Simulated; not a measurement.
# HfO2: band-structure calculation

HfO2 (Fm-3m, 3 atoms in the cell), computed with DFT PBE0, scalar-relativistic, plane waves, PAW, no spin polarisation.

The structure derives from an entry of the Crystallography Open Database.

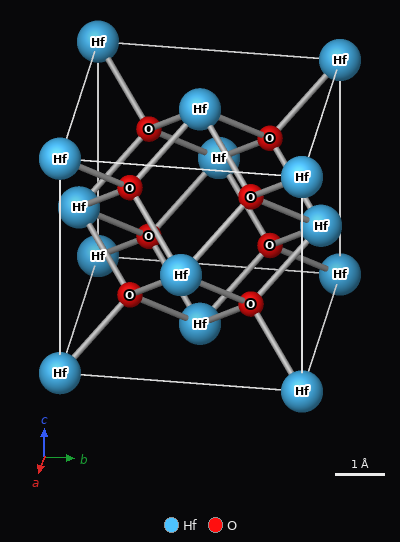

Figure 1. The structure as given in the input (ball-and-stick view of the cell 4 times as large as that of the calculation, set on its symmetry axes, seen at an oblique angle).

### Key numbers

- outcome: converged
- space group (tolerance 0.01 Å): Fm-3m (225)
- electrons treated: 38
- free energy: −16859.4926 eV
- Fermi energy: 17.362 eV
- gap on the k-point mesh: 6.09 eV
- gap on the band path: 6.09 eV
- pressure: −6.22 GPa
- largest force (length of the vector): under 0.001 eV/Å
- hardware: 2 threads of Intel Xeon (Sapphire Rapids), 64 GiB of memory available, shared host
- wall time: 1.8 min (CPU time 3.3 min)
- peak memory: 1.2 GiB

### Remarks

The program warns: the exchange loop's threshold is looser than advised for the stress; the SCF threshold is looser than advised for the printed stress. Spin–orbit coupling is left out, which matters for Hf. The cell is under a tension of 6.2 GPa at this level, so it is not at its equilibrium volume.

### The input
```yaml
crystal:
  lattice:
    - [0.0, 2.5488057606, 2.5488057606]
    - [2.5488057606, 0.0, 2.5488057606]
    - [2.5488057606, 2.5488057606, 0.0]
  atoms:
    - { symbol: Hf, position: [0.0, 0.0, 0.0] }
    - { symbol: O, position: [0.25, 0.25, 0.25] }
    - { symbol: O, position: [0.75, 0.75, 0.75] }
basis:
  ecutwfc: 420
kpoints:
  mp_grid: { grid: [6, 6, 6] }
  band_path:
    path:
      - [[0.0, 0.0, 0.0], [0.5, 0.0, 0.5], [0.625, 0.25, 0.625]]
      - [[0.375, 0.375, 0.75], [0.0, 0.0, 0.0], [0.5, 0.5, 0.5], [0.5, 0.25, 0.75], [0.5, 0.0, 0.5]]
    npoints: 4
hamiltonian:
  xc: pbe0
scf:
  occupations: { method: gaussian, width: 0.02 }
output:
  forces: true
  stress: true
  eigenvalues: true
  populations: true
  dos: { projected: true, de: 0.02 }
  bader: false
  write_density: true
  write_potential: true
  elf: true
  volumetric_format: npy
```

Launched with:
```bash
dft run input.yaml --threads 2 --pin off --max-ram 5120MiB --backend cpu --events-out ev --progress --plain --runs-dir out
```

### The program's output
```
Warning: output.stress: scf.convergence.dr2_threshold = 1e-7 eV (the SCF's general default) is looser than the 3e-10 eV advised for a printed stress (1e-10 eV for each atom of the cell: 3). What an SCF threshold leaves in a stress goes as its square root, and in the free energy as the threshold itself, and one threshold admits the most on a small cell: of the crystals measured, under no hybrid functional and no lock of the moments, on runs that ended without the residual-converged pass, on stresses that held no estimate of that error, the worst erred by over 100 MPa in a component at 1e-7 eV an atom and by under 5 at 1e-10. Set scf.convergence.dr2_threshold to 3e-10 eV or tighter. The threshold is an SCF's pass mark: one that does not reach it within its budget of iterations ends unconverged, or closes short of it on a stop that the run arms, and scf.convergence.dr2_threshold's page says what that costs each kind of run
Warning: output.stress: scf.exx.energy_threshold = 1e-6 eV is looser than the 3e-8 eV advised for a stress under a hybrid functional (1e-8 eV for each atom of the cell: 3). Every SCF of the exchange loop can meet its threshold on dr2 while the loop round them stops early: no threshold on dr2 bounds what that leaves in the stress. Set scf.exx.energy_threshold to 3e-8 eV or tighter. The threshold is the loop's pass mark: a loop that does not reach it within its budget of cycles ends unconverged, and scf.exx.energy_threshold's page has the law
Engine: dft, x86_64-unknown-linux-gnu
Pseudopotentials: kind: paw
Pseudopotential: Hf, paw, valence charge 26, recommended cutoff 420 eV (normal), Hf.paw
Pseudopotential: O, paw, valence charge 6, recommended cutoff 420 eV (normal), O.paw
Functional definition: PBE0
  parameter a = 0.25
  parameter kappa = 0.804
  parameter beta = 0.06672455060314922
  exchange = (1 - a)*pbe_x(kappa = kappa, mu = beta*pi^2/3) + a*exact_x
  correlation = pbe_c(beta = beta)
Crystal: 3 atoms, lattice volume = 33.116 Å³
Basis set: ecut = 420 eV, 645 PW (Γ), exchange–correlation on 50×50×50 points (8 copies of the dense FFT grid, shifted against one another)
Bands: 23, of which v1, the nominal top of the filled ones, is band 19 counted from 1 (18 counted from 0)
Symmetry: 48 space group operations
Space group: Fm-3m (ITA 225), of the structure as read, at distance tolerance 3.2e-5 Å
k-points: 16 of 216
Non-local potential: Hf, projectors of the file, l = 0: 3, l = 1: 2, l = 2: 2, l = 3: 3
Non-local potential: O, projectors of the file, l = 0: 2, l = 1: 2, l = 2: 1
PAW form: soft (Blöchl's): semilocal exchange-correlation on the pseudo side does not see the compensation charge
PAW frozen core: Hf, regenerated for the run's functional, and the local potential with it (the file was generated under x = pbe(κ = 0.804, μ = 0.2195149727645171), c = pbe(β = 0.06672455060314922))
PAW frozen core: O, regenerated for the run's functional, and the local potential with it (the file was generated under x = pbe(κ = 0.804, μ = 0.2195149727645171), c = pbe(β = 0.06672455060314922))
PAW one-centre angular grid: Hf, 590 points (default); XC on 64 Gauss nodes
PAW one-centre angular grid: O, 110 points (default); XC on 64 Gauss nodes
Initial density: superposition of atomic densities (neutral atoms: chi_scale 0, normalization atom), corrected by the library's trained network
Initial wavefunctions: pseudopotential atomic-orbital guess
Functional: x = pbe(κ = 0.804, μ = 0.2195149727645171), c = pbe(β = 0.06672455060314922), warm-up for x = 0.75 pbe(κ = 0.804, μ = 0.2195149727645171) + 0.25 exact, c = pbe(β = 0.06672455060314922)
SCF iter   1: F=—  HF=-16861.412115 eV  |F-HF|=—  |Δ(HF+E_count)|=         —  Δρ=2.08e-3  dr2=7.92e-4  ethr=1.77e-3  ⟨swp⟩=2.0  Hψ=2130  notcnv=0
preconditioner: auto → none  [insulator: Δε(μ)=3.758 eV  Ē_g=18.227 eV  σ=0.020 eV  W_gap=1.00  n_scr=14 (ndim 8)  ℏωp=38.7 eV  f_vac=0.064  D(μ)=0.00/eV (n_scr^D=0)]
SCF iter   2: F=-16861.412773 eV  HF=-16861.412660 eV  |F-HF|=1.13e-4  |Δ(HF+E_count)|=   5.45e-4  Δρ=1.17e-3  dr2=2.26e-4  ethr=2.08e-6  ⟨swp⟩=4.0  Hψ=1065  notcnv=0
SCF 1 stopped early in 2 iterations: F = -16861.412773 eV  dr2 = 2.26e-4
  greatest PAW one-centre occupation: 0.999 electrons in one spin orbital (limit 2), on the Hf atom at site 0 (counted from 0), in its partial waves of l = 3
Initial density: handed on by an earlier stage of this run
Initial wavefunctions: those handed on with the density
Functional: x = 0.75 pbe(κ = 0.804, μ = 0.2195149727645171) + 0.25 exact, c = pbe(β = 0.06672455060314922)
Frozen-core exchange: fock
SCF iter   1: F=—  HF=-16859.523915 eV  |F-HF|=—  |Δ(HF+E_count)|=         —  Δρ=1.08e-2  dr2=4.45e-2  ethr=5.94e-6  ⟨swp⟩=6.4  Hψ=1653  notcnv=0
preconditioner: auto → none  [insulator: Δε(μ)=6.237 eV  Ē_g=22.487 eV  σ=0.020 eV  W_gap=1.00  n_scr=14 (ndim 8)  ℏωp=38.7 eV  f_vac=0.067  D(μ)=0.00/eV (n_scr^D=0)]
SCF iter   2: F=—  HF=-16859.473374 eV  |F-HF|=—  |Δ(HF+E_count)|=   5.05e-2  Δρ=7.33e-3  dr2=1.16e-2  ethr=5.94e-6  ⟨swp⟩=5.1  Hψ=1361  notcnv=0
SCF iter   3: F=—  HF=-16859.470370 eV  |F-HF|=—  |Δ(HF+E_count)|=   3.00e-3  Δρ=2.02e-3  dr2=3.58e-3  ethr=5.94e-6  ⟨swp⟩=3.1  Hψ=1098  notcnv=0
SCF iter   4: F=—  HF=-16859.493462 eV  |F-HF|=—  |Δ(HF+E_count)|=   2.31e-2  Δρ=2.01e-3  dr2=1.70e-3  ethr=2.01e-6  ⟨swp⟩=5.2  Hψ=1293  notcnv=0
SCF iter   5: F=—  HF=-16859.492654 eV  |F-HF|=—  |Δ(HF+E_count)|=   8.08e-4  Δρ=8.72e-4  dr2=2.34e-4  ethr=2.01e-6  ⟨swp⟩=4.2  Hψ=1060  notcnv=0
iter 6 solved again at ethr=1.13e-8 eV; its pass at ethr=4.09e-7 eV (dr2=4.31e-6 eV) is discarded
SCF iter   6: F=—  HF=-16859.492598 eV  |F-HF|=—  |Δ(HF+E_count)|=   5.57e-5  Δρ=1.67e-4  dr2=5.69e-5  ethr=1.13e-8  ⟨swp⟩=2.4  Hψ=1614  notcnv=0
SCF iter   7: F=—  HF=-16859.493028 eV  |F-HF|=—  |Δ(HF+E_count)|=   4.30e-4  Δρ=3.12e-4  dr2=4.06e-5  ethr=1.11e-8  ⟨swp⟩=6.0  Hψ=1327  notcnv=0
SCF iter   8: F=-16859.493006 eV  HF=-16859.493013 eV  |F-HF|=6.86e-6  |Δ(HF+E_count)|=   1.49e-5  Δρ=1.41e-5  dr2=1.36e-6  ethr=1.11e-8  ⟨swp⟩=5.0  Hψ=1072  notcnv=0
SCF 2 stopped early in 8 iterations: F = -16859.493006 eV  dr2 = 1.36e-6
  greatest PAW one-centre occupation: 1.003 electrons in one spin orbital (limit 2), on the Hf atom at site 0 (counted from 0), in its partial waves of l = 0
hybrid outer 1: dexx = +2.595e-2 eV, tail = 1.15e-3 eV
Frozen-core exchange: fock
SCF iter   1: F=—  HF=-16859.492546 eV  |F-HF|=—  |Δ(HF+E_count)|=         —  Δρ=1.19e-4  dr2=1.22e-6  ethr=1.52e-5  ⟨swp⟩=2.1  Hψ=738  notcnv=0
preconditioner: auto → none  [insulator: Δε(μ)=6.090 eV  Ē_g=22.257 eV  σ=0.020 eV  W_gap=1.00  n_scr=14 (ndim 8)  ℏωp=38.7 eV  f_vac=0.072  D(μ)=0.00/eV (n_scr^D=0)]
SCF iter   2: F=—  HF=-16859.492551 eV  |F-HF|=—  |Δ(HF+E_count)|=   5.45e-6  Δρ=4.55e-5  dr2=1.89e-7  ethr=2.51e-9  ⟨swp⟩=5.1  Hψ=1261  notcnv=0
SCF iter   3: F=—  HF=-16859.492551 eV  |F-HF|=—  |Δ(HF+E_count)|=   2.16e-8  Δρ=2.22e-5  dr2=8.04e-8  ethr=3.77e-10  ⟨swp⟩=3.0  Hψ=892  notcnv=0
SCF iter   4: F=-16859.492551 eV  HF=-16859.492551 eV  |F-HF|=6.29e-9  |Δ(HF+E_count)|=   3.77e-7  Δρ=5.91e-6  dr2=9.26e-9  ethr=6.18e-11  ⟨swp⟩=5.2  Hψ=1055  notcnv=0
SCF 3 converged in 4 iterations: F = -16859.492551 eV  dr2 = 9.26e-9
  Residual-converged pass: ⟨swp⟩=3.0  Hψ=797  notcnv=0  max |occ|·‖R‖ = 2.4e-6 eV (tolerance 2.4e-6 eV)  dr2=9.25e-9  dr2_onsite=5.83e-10  max |Δocc| = 0.0e0
hybrid outer 2: dexx = +2.532e-6 eV, tail = 2.82e-7 eV, Δε = 9.79e-3 eV (about 5.30e-4 eV left of the loop's levels)
Frozen-core exchange: fock
SCF iter   1: F=—  HF=-16859.492551 eV  |F-HF|=—  |Δ(HF+E_count)|=         —  Δρ=1.02e-5  dr2=3.33e-8  ethr=3.71e-9  ⟨swp⟩=4.2  Hψ=813  notcnv=0
SCF iter   2: F=-16859.492551 eV  HF=-16859.492551 eV  |F-HF|=1.31e-10  |Δ(HF+E_count)|=   1.02e-8  Δρ=1.07e-6  dr2=6.06e-10  ethr=7.83e-11  ⟨swp⟩=3.7  Hψ=877  notcnv=0
SCF 4 converged in 2 iterations: F = -16859.492551 eV  dr2 = 6.06e-10
  Residual-converged pass: ⟨swp⟩=2.9  Hψ=789  notcnv=0  max |occ|·‖R‖ = 2.4e-6 eV (tolerance 2.4e-6 eV)  dr2=5.77e-10  dr2_onsite=6.89e-11  max |Δocc| = 0.0e0
```

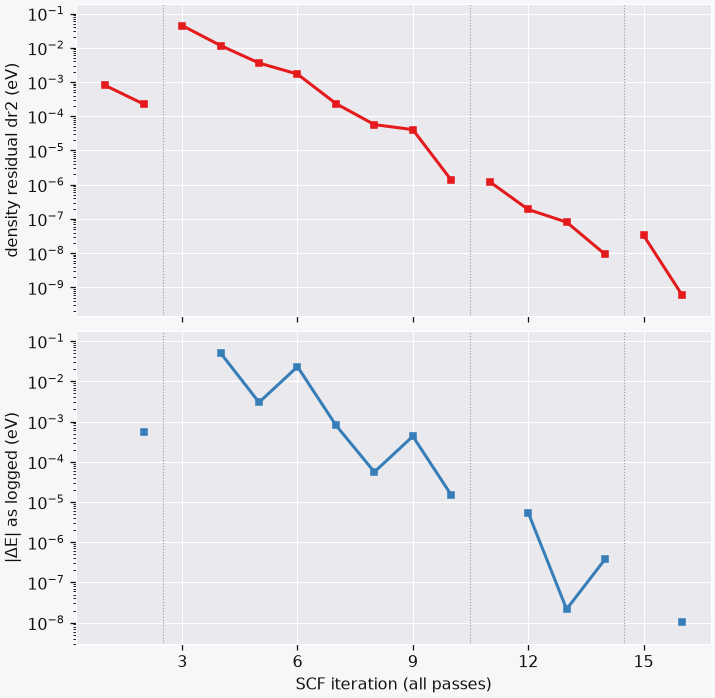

Figure 2. Convergence of the self-consistent field: density residual dr2 and size of the energy change against the SCF iteration. The run starts with a semilocal functional; after that each stretch between dotted lines is one SCF of the hybrid functional between two exact rebuilds of the exchange operator by the outer loop. Early passes are stopped at a loose threshold. The passes take 2, 8, 4 and 2 iterations.

```
hybrid outer 3: dexx = +2.829e-9 eV, tail = 1.67e-9 eV, Δε = 1.89e-4 eV (about 3.16e-5 eV left of the loop's levels), ΔF = 1.73e-18 eV/Å (tail 1.75e-18)
NSCF: frozen V_eff on 26 k-points
hybrid SCF converged: 3 outer / 14 inner (+2 warm-up), last move |dexx| = 2.83e-9 eV, tail = 1.67e-9 eV
Stability not checked: this state was not tested for a lower state beside it, because the functional holds exact exchange (a hybrid, or Hartree-Fock), whose exchange loop this test does not read (fock_operator; see scf.lower_state_search)
Free energy (F): -16859.492551 eV
Frozen-core exchange: fock
Harris-Foulkes:  -16859.492551 eV  (|F-HF|=1.31e-10)
Internal energy: -16859.492551 eV  (E = F + TS)
E sigma→0 (E₀):  -16859.492551 eV
Fermi energy:    17.362289 eV
--- Per-component energies (eV) ---
  E_band       = -74.726275
  E_kinetic    = 768.206007
  E_local      = -5770.908005  (includes V_loc(G=0)·N_el)
  E_nonlocal   = -1164.179221
  E_hartree    = 2641.270538
  E_xc         = -343.266557
  E_vxc        = -349.252428  (∫ρ·V_xc dr)
  E_exx        = -170.376404  (= α·E_x^exact, valence–valence)
  E_paw        = -7159.952483  (= ΣΔE_a)
  E_vpaw       = 1499.614041  (= ΣTr[D̂ρ^β])
  E_aug_tail   = 0.004976  (compensation charges beyond the density's cutoff)
  E_ewald      = -5661.352968
  E_core_change = 1.061568  (= ΣΔE_core)
  E_smearing   = -0.000000  (= −TS)
  E_closure    = -0.000001  (closes the sum)
  Σ components = -16859.492551   (vs F -16859.492551, Δ=3.64e-12)
--- Forces (eV/Å), atoms counted from 1 ---
  atom   1  Hf    -0.00000000     0.00000000    -0.00000000
  atom   2  O     -0.00000000    -0.00000000     0.00000000
  atom   3  O      0.00000000     0.00000000     0.00000000
  max |Σ_I F_I| component: 1.73e-18 eV/Å
--- Stress (GPa, compression-positive) ---
       -6.222614       0.000000       0.000000
       -0.000000      -6.222614      -0.000000
        0.000000      -0.000000      -6.222614
  P = ⅓ Tr σ = -6.2226 GPa (-62.226 kbar)
--- Band table (eV; the first three rows and the last of 16) ---
  k-point 0: bands = ["-49.5166", "-16.6267", "-16.6267", "-16.6267", "-6.0859", "-3.2061", "0.5682", "0.5682", "0.5682", "0.6240", "0.6240", "0.6240", "0.8647", "8.5880", "8.5880", "8.5880", "13.6483", "13.6483", "13.6483", "20.5781", "20.5781", "22.2742", "27.3758"]
  k-point 1: bands = ["-49.5127", "-16.7632", "-16.6419", "-16.6419", "-5.7127", "-3.4288", "0.5726", "0.5726", "0.5756", "0.6169", "0.6169", "0.6241", "0.7822", "8.8682", "8.8682", "9.3453", "12.8591", "13.1925", "13.1925", "21.0279", "21.0279", "23.2505", "26.1987"]
  k-point 2: bands = ["-49.5050", "-17.0184", "-16.6722", "-16.6722", "-5.0353", "-3.7358", "0.5782", "0.5782", "0.5916", "0.6072", "0.6072", "0.6244", "0.6780", "9.4437", "9.4437", "10.7562", "11.5710", "12.5274", "12.5274", "21.4189", "21.4189", "23.4551", "26.3308"]
  k-point 15: bands = ["-49.4960", "-17.0728", "-16.8764", "-16.7757", "-4.1850", "-3.9614", "0.5759", "0.5899", "0.5965", "0.5983", "0.6006", "0.6090", "0.6357", "8.0509", "9.6076", "11.0236", "12.0702", "12.7661", "14.1537", "21.1184", "22.1720", "23.4957", "24.1965"]
--- Löwdin populations: 3 sites ---
  site symbol       q [e]
     0     Hf     24.3764
     1      O      6.7569
     2      O      6.7569
  spilling = 0.002887 (of n_electrons = 38.000000)
```

### File populations.tsv
```
# site	symbol	l	j	q
# orbitals = lowdin
# n_electrons = 38.000000
# spilling = 0.002887
0	Hf	0_5S	-	1.970578
0	Hf	0_6S	-	0.435681
0	Hf	1_5P	-	5.987159
0	Hf	2_5D	-	1.984911
0	Hf	3_4F	-	13.998106
1	O	0_2S	-	1.701002
1	O	1_2P	-	5.055930
2	O	0_2S	-	1.701002
2	O	1_2P	-	5.055930
```

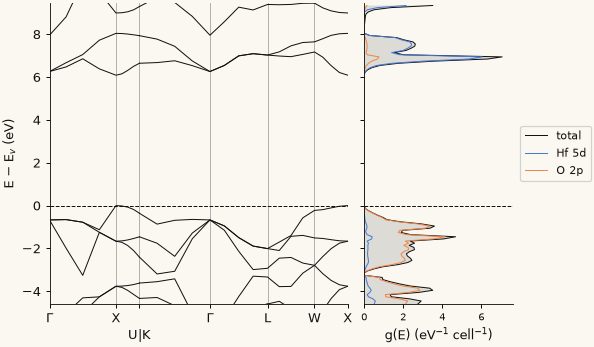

Figure 3. Band structure along Γ–X–U|K–Γ–L–W–X and density of states (projected on Löwdin-orthogonalised atomic shells), with energies from the valence-band top. There is a gap of 6.09 eV on this path, direct, at X.

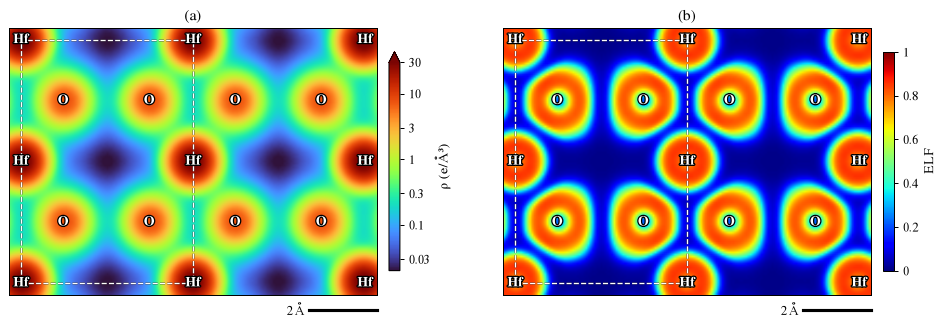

Figure 4. (a) valence pseudo-density; (b) ELF on the (011) plane of the conventional cell. The section cuts through Hf and O sites. Hf–O (2.21 Å): ρ at the midpoint is about 0.55 e/Å³; the ELF peaks at about 0.85 in the valence shell of O, 0.6 Å from its nucleus, and drops to about 0.15 between the two atoms. Away from the nuclei the density in this plane falls to 0.02 e/Å³ at its lowest. The strong features right at Hf lie inside the PAW spheres (semicore, d or f shells) and say nothing about bonding. In a PAW calculation such maps are meaningful between the atoms, not at the nuclei.

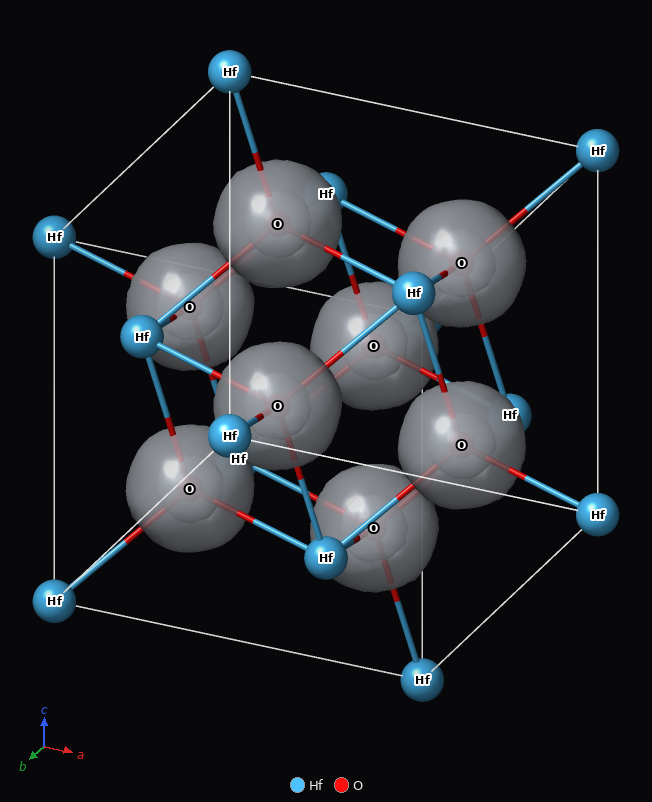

Figure 5. Isosurface of the ELF at 0.75 (grey), seen at an oblique angle. Core shells and regions of very low density are left out. Sticks mark near contacts. The outline is the cell set on symmetry axes. Values along the shortest contacts: Hf–O (2.21 Å): the ELF peaks at about 0.85 in the valence shell of O, 0.6 Å from its nucleus, and drops to about 0.15 between the two atoms.
